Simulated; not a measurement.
```
Na F
1.0
     4.64000    0.00000    0.00000
     0.00000    4.64000    0.00000
     0.00000    0.00000    4.64000
Na F
4 4
Cartesian
  0.0000 0.0000 0.0000
  2.3200 2.3200 0.0000
  2.3200 0.0000 2.3200
  0.0000 2.3200 2.3200
  2.3200 0.0000 0.0000
  0.0000 2.3200 0.0000
  0.0000 0.0000 2.3200
  2.3200 2.3200 2.3200
```

Space group Fm-3m.

Theory: DFT PBE, scalar-relativistic, plane waves, PAW.

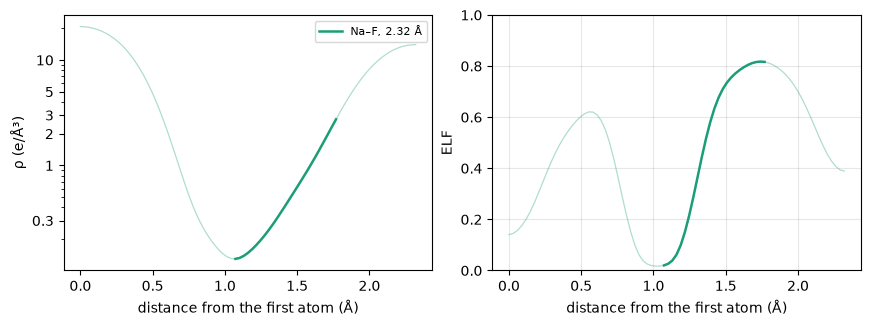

NaF. Valence electron density and ELF along straight lines between neighbouring atoms. Thin, pale parts lie inside the atomic spheres.

The density is the valence pseudo-density of a PAW calculation; it isn't the true density close to the nuclei.

What kind of bonding do the profiles show?

Na–F (2.32 Å): the density is about 0.15 e/Å³ at the midpoint; the ELF is about 0.05 at the midpoint: an ionic contact with no shared pair.

Timing: the PBE single point behind this (2 atoms in its input) took 0.96 s of wall time on one thread of Arm Neoverse V1. The host was shared, and the program was a development build.
